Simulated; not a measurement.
**ZnS: one atom moved over a plane**

This session takes ZnS and sets out to map the energy of atom 2 (S) over a plane.

Program: an electronic-structure code. Level of theory: DFT LDA, scalar-relativistic, plane waves, PAW. These are calculated values, not measurements.

## Step 1: Starting point

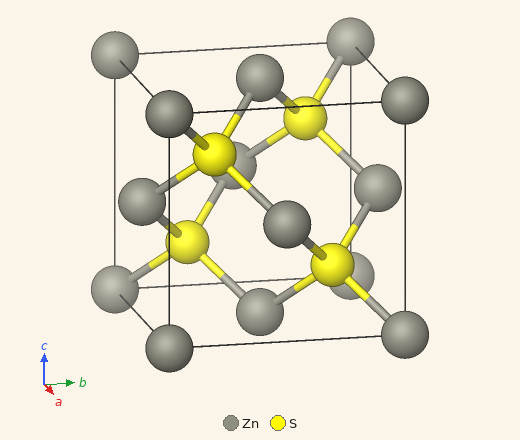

The starting structure, seen slightly off an axis (zinc grey, sulfur yellow). Atoms on the faces are drawn again on the opposite ones. The cell drawn here is the conventional one.

Coordinates:

```cif
data_structure
_symmetry_space_group_name_H-M 'P 1'
_symmetry_Int_Tables_number 1
_cell_length_a 3.8250
_cell_length_b 3.8250
_cell_length_c 3.8250
_cell_angle_alpha 60.000
_cell_angle_beta 60.000
_cell_angle_gamma 60.000
_cell_volume 39.57
loop_
_atom_site_label
_atom_site_type_symbol
_atom_site_fract_x
_atom_site_fract_y
_atom_site_fract_z
_atom_site_occupancy
Zn1 Zn 0.00000 0.00000 0.00000 1
S1 S 0.75000 0.75000 0.75000 1
```

The structure comes from the Crystallography Open Database.

## Step 2: A first look at the start

input.yaml reads:

```yaml
crystal:
  lattice:
    - [0.0, 2.70465, 2.70465]
    - [2.70465, 0.0, 2.70465]
    - [2.70465, 2.70465, 0.0]
  atoms:
    - { symbol: Zn, position: [0.0, 0.0, 0.0] }
    - { symbol: S, position: [0.75, 0.75, 0.75] }
basis:
  ecutwfc: 420
kpoints:
  mp_grid: { grid: [6, 6, 6] }
hamiltonian:
  xc: lda
scf:
  occupations: { method: gaussian, width: 0.1 }
output:
  forces: true
  stress: true
  eigenvalues: true
```

The run is started by

```sh
$ dft run input.yaml --threads 1 --pin off --max-ram 2560MiB --backend cpu --events-out ev --progress --plain --runs-dir out
```

The log of the run, cut to the lines that bear on the results:

```text
[...]
SCF converged after 6 iterations
Free energy (F): -4117.397686 eV
[...]
E sigma→0 (E₀):  -4117.397686 eV
Fermi energy:    6.395980 eV
[...]
--- Forces (eV/Å), atoms counted from 1 ---
  atom   1  Zn    -0.00000000     0.00000000    -0.00000000
  atom   2  S      0.00000000    -0.00000000    -0.00000000
[...]
--- Stress (GPa, compression-positive) ---
       -4.726089       0.000000      -0.000000
        0.000000      -4.726089       0.000000
        0.000000       0.000000      -4.726089
  P = ⅓ Tr σ = -4.7261 GPa (-47.261 kbar)
--- Band table (eV; the first three rows and the last of 16) ---
  k-point 0: bands = ["-7.6352", "-1.0039", "-1.0039", "-1.0039", "-0.5251", "-0.5251", "5.4713", "5.4713", "5.4713", "7.3147", "11.6917", "11.6917", "11.6917"]
[...]
```

It took 1.8 s on 1 thread of Intel Xeon at 2.70GHz, shared host; peak memory 0.3 GiB.

No relaxation comes first: the listed cell is the starting point.

## Step 3: Zero of the scan

Edit input.yaml of step 2 so:

```diff
@@ -11,3 +11,3 @@
 kpoints:
-  mp_grid: { grid: [6, 6, 6] }
+  mp_grid: { grid: [10, 10, 10] }
 hamiltonian:
@@ -15,3 +15,3 @@
 scf:
-  occupations: { method: gaussian, width: 0.1 }
+  occupations: { method: gaussian, width: 0.02 }
 output:
```

The run is started by

```sh
$ dft run input.yaml --threads 1 --pin off --max-ram 2560MiB --backend cpu --events-out ev --progress --plain --runs-dir out
```

The log of the run, cut to the lines that bear on the results:

```text
Warning: RAYON_NUM_THREADS=1 ignored (pool sized by the plan → 1); use --threads N
[...]
Pseudopotentials: kind: paw
Pseudopotential: Zn, paw, valence charge 12, recommended cutoff 420 eV (normal), Zn.paw
Pseudopotential: S, paw, valence charge 6, recommended cutoff 420 eV (normal), S.paw
Functional definition: SPW92
[...]
Crystal: 2 atoms, lattice volume = 39.570 Å³
Basis set: ecut = 420 eV, 749 PW (Γ)
Bands: 13, of which v1, the nominal top of the filled ones, is band 9 counted from 1 (8 counted from 0)
Symmetry: 24 space group operations
Space group: F-43m (ITA 216), of the structure as read, at distance tolerance 3.4e-5 Å
k-points: 47 of 1000 (time reversal used)
[...]
SCF iter   1: F=—  HF=-4117.407954 eV  |F-HF|=—  |Δ(HF+E_count)|=         —  Δρ=7.17e-3  dr2=1.99e-2  ethr=1.77e-3  ⟨swp⟩=5.6  Hψ=3659  notcnv=0
[...]
SCF iter   6: F=-4117.401445 eV  HF=-4117.401445 eV  |F-HF|=1.87e-8  |Δ(HF+E_count)|=   1.69e-7  Δρ=9.87e-6  dr2=1.96e-8  ethr=5.56e-10  ⟨swp⟩=5.2  Hψ=2945  notcnv=0
[...]
SCF converged after 6 iterations
Free energy (F): -4117.401445 eV
[...]
E sigma→0 (E₀):  -4117.401445 eV
Fermi energy:    6.390984 eV
[...]
--- Forces (eV/Å), atoms counted from 1 ---
  atom   1  Zn    -0.00000000     0.00000000     0.00000000
  atom   2  S      0.00000000    -0.00000000    -0.00000000
[...]
--- Stress (GPa, compression-positive) ---
       -4.743654       0.000000      -0.000000
        0.000000      -4.743654       0.000000
        0.000000       0.000000      -4.743654
  P = ⅓ Tr σ = -4.7437 GPa (-47.437 kbar)
--- Band table (eV; the first three rows and the last of 47) ---
  k-point 0: bands = ["-7.6382", "-1.0042", "-1.0042", "-1.0042", "-0.5250", "-0.5250", "5.4683", "5.4683", "5.4683", "7.3134", "11.6909", "11.6909", "11.6909"]
[...]
```

Run time: 4 s. Hardware: 1 thread of Intel Xeon at 2.70GHz, shared host; peak memory 0.33 GiB.

Reference values: F = -4117.4014 eV; pressure -4.74 GPa; largest force 0.000 eV/Å; gap on the mesh 1.85 eV.

## Step 4: Next: one atom moved over a plane

Atom 2 (S) is moved by p along (1.000, 0.000, 0.000) and q along (0.000, 1.000, 0.000) (Å), all else fixed; its images in the other cells move with it. Points alike by symmetry are run once.

## Step 5: At p = -0.200, q = -0.200

Edit input.yaml of step 3 so:

```diff
@@ -7,3 +7,3 @@
     - { symbol: Zn, position: [0.0, 0.0, 0.0] }
-    - { symbol: S, position: [0.75, 0.75, 0.75] }
+    - { symbol: S, position: [0.75, 0.75, 0.6760532786] }
 basis:
```

The run is started by

```sh
$ dft run input.yaml --threads 1 --pin off --max-ram 2560MiB --backend cpu --events-out ev --progress --plain --runs-dir out
```

The log of the run, cut to the lines that bear on the results:

```text
Warning: RAYON_NUM_THREADS=1 ignored (pool sized by the plan → 1); use --threads N
[...]
[... 4 set-up lines as earlier in the session ...]
[...]
Crystal: 2 atoms, lattice volume = 39.570 Å³
Basis set: ecut = 420 eV, 749 PW (Γ)
Bands: 13, of which v1, the nominal top of the filled ones, is band 9 counted from 1 (8 counted from 0)
Symmetry: 2 space group operations
Space group: Cm (ITA 8), of the structure as read, at distance tolerance 3.4e-5 Å
k-points: 282 of 1000 (time reversal used)
[...]
SCF iter   1: F=—  HF=-4117.178955 eV  |F-HF|=—  |Δ(HF+E_count)|=         —  Δρ=7.06e-3  dr2=1.96e-2  ethr=1.77e-3  ⟨swp⟩=6.5  Hψ=24008  notcnv=0
[...]
SCF iter   6: F=-4117.172342 eV  HF=-4117.172342 eV  |F-HF|=5.02e-9  |Δ(HF+E_count)|=   1.72e-7  Δρ=7.81e-6  dr2=1.20e-8  ethr=5.56e-10  ⟨swp⟩=5.3  Hψ=17481  notcnv=0
[...]
SCF converged after 6 iterations
Free energy (F): -4117.172342 eV
[...]
E sigma→0 (E₀):  -4117.172342 eV
Fermi energy:    6.472689 eV
[...]
--- Forces (eV/Å), atoms counted from 1 ---
  atom   1  Zn    -1.21996482    -1.21996482     0.90100745
  atom   2  S      1.21997939     1.21997939    -0.90100498
[...]
--- Stress (GPa, compression-positive) ---
       -2.534670       3.166031      -4.308768
        3.166031      -2.534670      -4.308768
       -4.308768      -4.308768      -1.044342
  P = ⅓ Tr σ = -2.0379 GPa (-20.379 kbar)
--- Band table (eV; the first three rows and the last of 282) ---
  k-point 0: bands = ["-7.7194", "-1.3420", "-1.1570", "-0.9525", "-0.6668", "-0.6484", "5.0790", "5.5403", "5.5922", "7.3532", "11.5802", "11.8160", "12.0796"]
[...]
```

Wall time 17 s (1 thread of Intel Xeon at 2.70GHz, shared host); peak memory 0.47 GiB.

## Step 6: At p = -0.200, q = 0.000

Edit input.yaml of step 5 so:

```diff
@@ -7,3 +7,3 @@
     - { symbol: Zn, position: [0.0, 0.0, 0.0] }
-    - { symbol: S, position: [0.75, 0.75, 0.6760532786] }
+    - { symbol: S, position: [0.7869733607, 0.7130266393, 0.7130266393] }
 basis:
```

The run is started by

```sh
$ dft run input.yaml --threads 1 --pin off --max-ram 2560MiB --backend cpu --events-out ev --progress --plain --runs-dir out
```

The log of the run, cut to the lines that bear on the results:

```text
[...]
SCF converged after 6 iterations
Free energy (F): -4117.295691 eV
[...]
E sigma→0 (E₀):  -4117.295691 eV
Fermi energy:    6.460866 eV
[...]
--- Forces (eV/Å), atoms counted from 1 ---
  atom   1  Zn    -1.04467716     0.00000000     0.00000000
  atom   2  S      1.04470568    -0.00000000     0.00000000
[...]
--- Stress (GPa, compression-positive) ---
       -4.206394       0.000000      -0.000000
       -0.000000      -3.085997      -3.648896
       -0.000000      -3.648896      -3.085997
  P = ⅓ Tr σ = -3.4595 GPa (-34.595 kbar)
--- Band table (eV; the first three rows and the last of 171) ---
  k-point 0: bands = ["-7.6779", "-1.2159", "-1.0768", "-0.9321", "-0.6002", "-0.5846", "5.1922", "5.5211", "5.5817", "7.3400", "11.6670", "11.7044", "11.9073"]
[...]
```

Wall time 8.2 s (1 thread of Intel Xeon at 2.70GHz, shared host); peak memory 0.41 GiB.

## Step 7: At p = -0.200, q = -0.100

Edit input.yaml of step 6 so:

```diff
@@ -7,3 +7,3 @@
     - { symbol: Zn, position: [0.0, 0.0, 0.0] }
-    - { symbol: S, position: [0.7869733607, 0.7130266393, 0.7130266393] }
+    - { symbol: S, position: [0.7684866803, 0.7315133197, 0.694539959] }
 basis:
```

The run is started by

```sh
$ dft run input.yaml --threads 1 --pin off --max-ram 2560MiB --backend cpu --events-out ev --progress --plain --runs-dir out
```

The log of the run, cut to the lines that bear on the results:

```text
Warning: RAYON_NUM_THREADS=1 ignored (pool sized by the plan → 1); use --threads N
[...]
[... 4 set-up lines as earlier in the session ...]
[...]
Crystal: 2 atoms, lattice volume = 39.570 Å³
Basis set: ecut = 420 eV, 749 PW (Γ)
Bands: 13, of which v1, the nominal top of the filled ones, is band 9 counted from 1 (8 counted from 0)
Symmetry: 1 space group operations
Space group: P1 (ITA 1), of the structure as read, at distance tolerance 3.4e-5 Å
k-points: 504 of 1000 (time reversal used)
[...]
SCF iter   1: F=—  HF=-4117.271160 eV  |F-HF|=—  |Δ(HF+E_count)|=         —  Δρ=7.11e-3  dr2=1.96e-2  ethr=1.77e-3  ⟨swp⟩=6.3  Hψ=42185  notcnv=0
[...]
SCF iter   6: F=-4117.264601 eV  HF=-4117.264601 eV  |F-HF|=8.58e-9  |Δ(HF+E_count)|=   1.68e-7  Δρ=8.32e-6  dr2=1.37e-8  ethr=5.56e-10  ⟨swp⟩=5.3  Hψ=31548  notcnv=0
[...]
SCF converged after 6 iterations
Free energy (F): -4117.264601 eV
[...]
E sigma→0 (E₀):  -4117.264601 eV
Fermi energy:    6.465709 eV
[...]
--- Forces (eV/Å), atoms counted from 1 ---
  atom   1  Zn    -1.08860119    -0.62011255     0.44163979
  atom   2  S      1.08862466     0.62012261    -0.44163893
[...]
--- Stress (GPa, compression-positive) ---
       -3.785606       1.602367      -2.099198
        1.602367      -2.943512      -3.818677
       -2.099198      -3.818677      -2.572358
  P = ⅓ Tr σ = -3.1005 GPa (-31.005 kbar)
--- Band table (eV; the first three rows and the last of 504) ---
  k-point 0: bands = ["-7.6883", "-1.2503", "-1.0972", "-0.9352", "-0.6162", "-0.6016", "5.1654", "5.5211", "5.5884", "7.3430", "11.6326", "11.7387", "11.9568"]
[...]
```

Wall time 20 s (1 thread of Intel Xeon at 2.70GHz, shared host); peak memory 0.59 GiB.

## Step 8: p = -0.100, q = 0.000

Edit input.yaml of step 7 so:

```diff
@@ -7,3 +7,3 @@
     - { symbol: Zn, position: [0.0, 0.0, 0.0] }
-    - { symbol: S, position: [0.7684866803, 0.7315133197, 0.694539959] }
+    - { symbol: S, position: [0.7684866803, 0.7315133197, 0.7315133197] }
 basis:
```

The run is started by

```sh
$ dft run input.yaml --threads 1 --pin off --max-ram 2560MiB --backend cpu --events-out ev --progress --plain --runs-dir out
```

The log of the run, cut to the lines that bear on the results:

```text
[...]
SCF converged after 6 iterations
Free energy (F): -4117.374765 eV
[...]
E sigma→0 (E₀):  -4117.374765 eV
Fermi energy:    6.432106 eV
[...]
--- Forces (eV/Å), atoms counted from 1 ---
  atom   1  Zn    -0.53196981     0.00000000     0.00000000
  atom   2  S      0.53198919    -0.00000000     0.00000000
[...]
--- Stress (GPa, compression-positive) ---
       -4.605863       0.000000      -0.000000
       -0.000000      -4.326057      -1.780430
       -0.000000      -1.780430      -4.326057
  P = ⅓ Tr σ = -4.4193 GPa (-44.193 kbar)
--- Band table (eV; the first three rows and the last of 171) ---
  k-point 0: bands = ["-7.6481", "-1.0945", "-1.0229", "-0.9496", "-0.5440", "-0.5401", "5.3513", "5.4824", "5.5443", "7.3199", "11.6679", "11.6844", "11.7720"]
[...]
```

It took 8.3 s on 1 thread of Intel Xeon at 2.70GHz, shared host; peak memory 0.41 GiB.

## Step 9: Point p = -0.100, q = -0.100

Edit input.yaml of step 8 so:

```diff
@@ -7,3 +7,3 @@
     - { symbol: Zn, position: [0.0, 0.0, 0.0] }
-    - { symbol: S, position: [0.7684866803, 0.7315133197, 0.7315133197] }
+    - { symbol: S, position: [0.75, 0.75, 0.7130266393] }
 basis:
```

The run is started by

```sh
$ dft run input.yaml --threads 1 --pin off --max-ram 2560MiB --backend cpu --events-out ev --progress --plain --runs-dir out
```

The log of the run, cut to the lines that bear on the results:

```text
Warning: RAYON_NUM_THREADS=1 ignored (pool sized by the plan → 1); use --threads N
[...]
[... 4 set-up lines as earlier in the session ...]
[...]
Crystal: 2 atoms, lattice volume = 39.570 Å³
Basis set: ecut = 420 eV, 749 PW (Γ)
Bands: 13, of which v1, the nominal top of the filled ones, is band 9 counted from 1 (8 counted from 0)
[... 2 set-up lines as earlier in the session ...]
k-points: 282 of 1000 (time reversal used)
[...]
SCF iter   1: F=—  HF=-4117.353517 eV  |F-HF|=—  |Δ(HF+E_count)|=         —  Δρ=7.15e-3  dr2=1.98e-2  ethr=1.77e-3  ⟨swp⟩=6.0  Hψ=22863  notcnv=0
[...]
SCF iter   6: F=-4117.346980 eV  HF=-4117.346980 eV  |F-HF|=1.38e-8  |Δ(HF+E_count)|=   1.66e-7  Δρ=9.15e-6  dr2=1.68e-8  ethr=5.56e-10  ⟨swp⟩=5.2  Hψ=17522  notcnv=0
[...]
SCF converged after 6 iterations
Free energy (F): -4117.346980 eV
[...]
E sigma→0 (E₀):  -4117.346980 eV
Fermi energy:    6.446187 eV
[...]
--- Forces (eV/Å), atoms counted from 1 ---
  atom   1  Zn    -0.55406829    -0.55406829     0.21665452
  atom   2  S      0.55408463     0.55408463    -0.21665297
[...]
--- Stress (GPa, compression-positive) ---
       -4.187154       0.811610      -1.862448
        0.811610      -4.187154      -1.862448
       -1.862448      -1.862448      -3.884411
  P = ⅓ Tr σ = -4.0862 GPa (-40.862 kbar)
--- Band table (eV; the first three rows and the last of 282) ---
  k-point 0: bands = ["-7.6582", "-1.1421", "-1.0419", "-0.9384", "-0.5611", "-0.5569", "5.2989", "5.4872", "5.5669", "7.3255", "11.6620", "11.6846", "11.8288"]
[...]
```

It took 11 s on 1 thread of Intel Xeon at 2.70GHz, shared host; peak memory 0.47 GiB.

## Step 10: Results of the scan

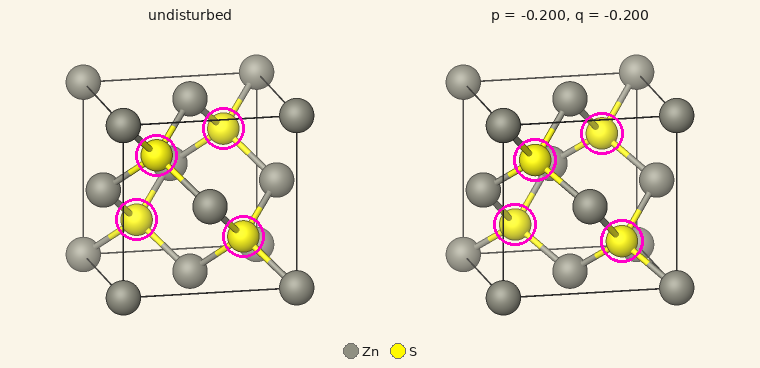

The undisturbed cell and the costliest point of the scan, at one scale, with neighbouring cells. Atom 2 and its images are ringed.

Energy above the undisturbed cell in eV/cell; points alike by symmetry are filled in, and a dash was not computed:

| p \ q | -0.200 | -0.100 | 0.000 | 0.100 | 0.200 |
| --- | --- | --- | --- | --- | --- |
| -0.200 | 0.229 | 0.137 | 0.106 | 0.137 | 0.229 |
| -0.100 | 0.137 | 0.054 | 0.027 | 0.054 | 0.137 |
| 0.000 | 0.106 | 0.027 | 0.000 | 0.027 | 0.106 |
| 0.100 | 0.137 | 0.054 | 0.027 | 0.054 | 0.137 |
| 0.200 | 0.229 | 0.137 | 0.106 | 0.137 | 0.229 |

Pressure in GPa:

```
 p \ q  -0.200  -0.100  0.000  0.100  0.200
-0.200    -2.0    -3.1   -3.5   -3.1   -2.0
-0.100    -3.1    -4.1   -4.4   -4.1   -3.1
 0.000    -3.5    -4.4   -4.7   -4.4   -3.5
 0.100    -3.1    -4.1   -4.4   -4.1   -3.1
 0.200    -2.0    -3.1   -3.5   -3.1   -2.0
```

Gap on the mesh in eV:

```
 p \ q  -0.200  -0.100  0.000  0.100  0.200
-0.200    1.76    1.75   1.76   1.75   1.76
-0.100    1.75    1.76   1.78   1.76   1.75
 0.000    1.76    1.78   1.85   1.78   1.76
 0.100    1.75    1.76   1.78   1.76   1.75
 0.200    1.76    1.75   1.76   1.75   1.76
```

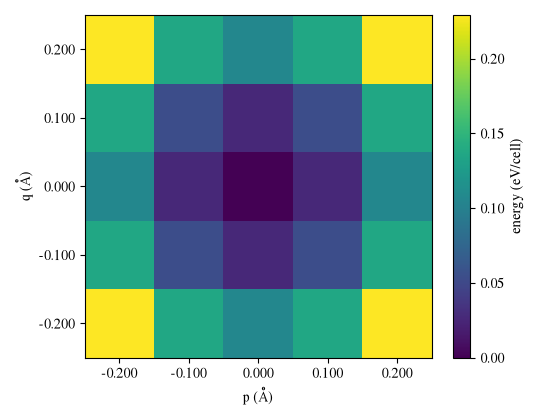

The energy map; blank cells were not computed.

## Step 11: What came out

| quantity | value |
| --- | --- |
| highest point | 0.229 eV/cell at (p, q) = (-0.200, -0.200) |
| lowest point away from the origin | 0.027 eV/cell at (-0.100, 0.000) |

In words: The settings of these runs were drawn from a wide range and may not be converged. No computed point lies below the origin. Read as harmonic, the points at ±0.100 Å give force constants of 5.34 eV/Å² along p and 5.34 eV/Å² along q, so the site is nearly isotropic in this plane. The gap on the mesh runs from 1.75 to 1.85 eV over the map.

The gaps are Kohn-Sham values of a semilocal functional, not quasiparticle or optical gaps. Such gaps usually fall short of the measured ones.
